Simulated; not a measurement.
**Li7Ta8TiO24 (cell charge +1, with a compensating background) (cell with a defect): density, localisation and related maps**

Input

```
crystal:
  lattice:
    - [-5.1913847067, -2.9972473579, 4.6404664631]
    - [5.1913847067, -2.9972473579, 4.6404664631]
    - [0.0, 5.9944947158, 4.6404664631]
  atoms:
    - { symbol: Ti, position: [0.7007579072, 0.7007579072, 0.7007579072], spin: 4.0 }
    - { symbol: Li, position: [0.2194247431, 0.2155409541, 0.7257831456] }
    - { symbol: Li, position: [0.2155409541, 0.7257831456, 0.2194247431] }
    - { symbol: Li, position: [0.7257831456, 0.2194247431, 0.2155409541] }
    - { symbol: Li, position: [0.2157516004, 0.2157516004, 0.2157516004] }
    - { symbol: Li, position: [0.7249902057, 0.7235740966, 0.2186275106] }
    - { symbol: Li, position: [0.7235740966, 0.2186275106, 0.7249902057] }
    - { symbol: Li, position: [0.2186275106, 0.7249902057, 0.7235740966] }
    - { symbol: Ta, position: [0.0006128674, 0.0006128674, 0.0006128674] }
    - { symbol: Ta, position: [0.496907317, 0.5025804865, 0.0071691977] }
    - { symbol: Ta, position: [0.5025804865, 0.0071691977, 0.496907317] }
    - { symbol: Ta, position: [0.0071691977, 0.496907317, 0.5025804865] }
    - { symbol: Ta, position: [0.497592194, 0.497592194, 0.497592194] }
    - { symbol: Ta, position: [0.0073123322, 0.0006437034, 0.4995774482] }
    - { symbol: Ta, position: [0.0006437034, 0.4995774482, 0.0073123322] }
    - { symbol: Ta, position: [0.4995774482, 0.0073123322, 0.0006437034] }
    - { symbol: O, position: [0.2579863998, 0.4501100576, 0.5789695032] }
    - { symbol: O, position: [0.7611621204, 0.9461921586, 0.5836772954] }
    - { symbol: O, position: [0.7580341496, 0.4576451344, 0.0792960043] }
    - { symbol: O, position: [0.2607090152, 0.9558930784, 0.0760096468] }
    - { symbol: O, position: [0.4565184833, 0.7585167988, 0.5832892983] }
    - { symbol: O, position: [0.9513661027, 0.2594844926, 0.5766575418] }
    - { symbol: O, position: [0.9577854603, 0.7596565863, 0.0783328114] }
    - { symbol: O, position: [0.4544271359, 0.2591339699, 0.0767091256] }
    - { symbol: O, position: [0.5832892983, 0.4565184833, 0.7585167988] }
    - { symbol: O, position: [0.0783328114, 0.9577854603, 0.7596565863] }
    - { symbol: O, position: [0.0767091256, 0.4544271359, 0.2591339699] }
    - { symbol: O, position: [0.5766575418, 0.9513661027, 0.2594844926] }
    - { symbol: O, position: [0.7585167988, 0.5832892983, 0.4565184833] }
    - { symbol: O, position: [0.2591339699, 0.0767091256, 0.4544271359] }
    - { symbol: O, position: [0.2594844926, 0.5766575418, 0.9513661027] }
    - { symbol: O, position: [0.7596565863, 0.0783328114, 0.9577854603] }
    - { symbol: O, position: [0.4501100576, 0.5789695032, 0.2579863998] }
    - { symbol: O, position: [0.9558930784, 0.0760096468, 0.2607090152] }
    - { symbol: O, position: [0.9461921586, 0.5836772954, 0.7611621204] }
    - { symbol: O, position: [0.4576451344, 0.0792960043, 0.7580341496] }
    - { symbol: O, position: [0.5789695032, 0.2579863998, 0.4501100576] }
    - { symbol: O, position: [0.0792960043, 0.7580341496, 0.4576451344] }
    - { symbol: O, position: [0.0760096468, 0.2607090152, 0.9558930784] }
    - { symbol: O, position: [0.5836772954, 0.7611621204, 0.9461921586] }
  host:
    lattice:
      - [2.5956923534, 1.4986236789, 4.6404664631]
      - [-2.5956923534, 1.4986236789, 4.6404664631]
      - [0.0, -2.9972473579, 4.6404664631]
    atoms:
      - { symbol: Li, position: [0.718079406, 0.718079406, 0.718079406] }
      - { symbol: Li, position: [0.218079406, 0.218079406, 0.218079406] }
      - { symbol: Ta, position: [0.0001868166, 0.0001868166, 0.0001868166] }
      - { symbol: Ta, position: [0.5001868166, 0.5001868166, 0.5001868166] }
      - { symbol: O, position: [0.7738194801, 0.3816427072, 0.1380726001] }
      - { symbol: O, position: [0.8816427072, 0.2738194801, 0.6380726001] }
      - { symbol: O, position: [0.6380726001, 0.8816427072, 0.2738194801] }
      - { symbol: O, position: [0.2738194801, 0.6380726001, 0.8816427072] }
      - { symbol: O, position: [0.3816427072, 0.1380726001, 0.7738194801] }
      - { symbol: O, position: [0.1380726001, 0.7738194801, 0.3816427072] }
total_charge: 1
basis:
  ecutwfc: 420
  xc_grid: 2
kpoints:
  mp_grid: { grid: [2, 2, 2], shift: [0.5, 0.5, 0.5] }
hamiltonian:
  xc: pbe
scf:
  occupations: { method: gaussian, width: 0.01 }
output:
  forces: true
  stress: false
  eigenvalues: true
  populations: true
  charged_corrections:
    defect_position: [0.71807941, 0.71807941, 0.71807941]
    epsilon: [[45.7878, 0.0, 0.0], [0.0, 45.7878, 0.0], [0.0, 0.0, 37.948]]
  write_density: true
  write_potential: true
  elf: true
  volumetric_format: npy
magnetization:
  spin_polarized: true
relax:
  adjacent_minimum: "off"
  f_tol: 0.025
  max_steps: 45
```

Run with:

```sh
dft run input.yaml --threads 4 --pin off --max-ram 10240MiB --backend cpu --events-out ev --progress --plain --runs-dir out
```

Spin-polarised.

Theory: DFT PBE, scalar-relativistic, plane waves, PAW.

Core electrons are frozen (PAW), and the valence fields are smoothed inside the atomic spheres.

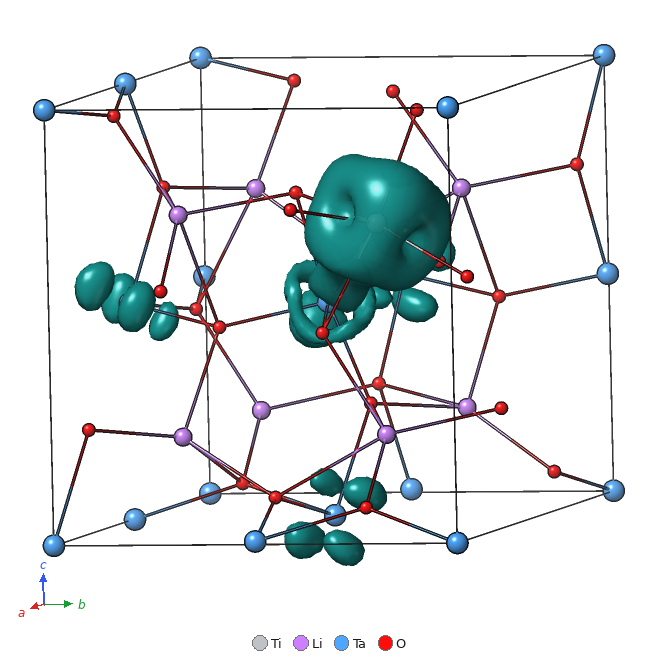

Figure 1. Isosurfaces of the spin density at +0.03 (teal) and −0.03 e/Å³ (pink), seen slightly off an axis. Sticks mark near contacts.

### Where is the spin, and how is it ordered?

The largest spin moments sit on Ti: +0.8 μB in one cell of 40 atoms, with smaller moments on other sites: Ta (up to +0.08 μB): with much of the spin spread outside that site. The cell of the calculation (40 atoms) carries 2.0 μB of net spin moment. Only one sign reaches the isovalue.

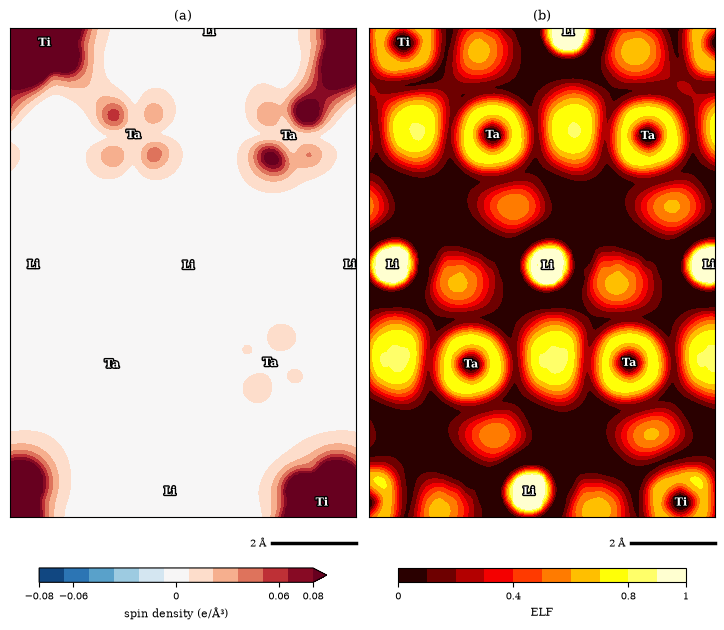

Figure 2. (a) magnetisation density (up minus down); (b) electron localisation function on the (11̄0) plane of the calculation cell.

### Describe what can be read from this map.

- The section cuts through Ti, Li and Ta sites.
- Atoms just off the plane (O, 0.6 Å away) can leave unmarked features too.
- The features right at Ti, Li and Ta lie inside the PAW spheres, where the map follows smoothed inner orbitals and isn't to be read closely.

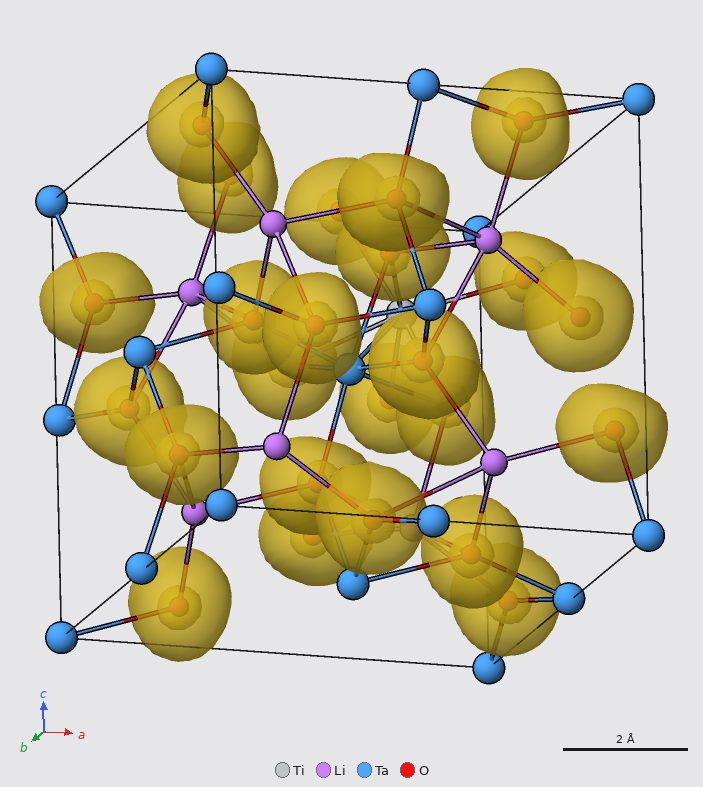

Figure 3. Isosurface of the electron localisation function at 0.7 (yellow), seen at an oblique angle. Core shells and regions of very low density are left out. Sticks mark near contacts.

### Describe the localisation domains.

At this value the surface marks out 24 regions wrapped around O (the valence shell of each), counted in one cell of 40 atoms. Regions shared between cells count once.


Ta–O (1.92 Å): the ELF peaks at about 0.80 in the valence shell of O, 0.6 Å from its nucleus, and drops to about 0.25 between the two atoms (no shared electron pair shows on this line). Li–O (2.03 Å): the ELF peaks at about 0.85 in the valence shell of O, 0.6 Å from its nucleus, and falls to about 0 next to Li (a closed-shell, largely ionic contact).

The PBE relaxation behind this (40 atoms in its input) took 27 s of wall time on 4 threads of Intel Xeon Platinum 8488C (Sapphire Rapids), with a peak memory of 1.9 GiB. The machine was shared with other jobs. The program was a development build.
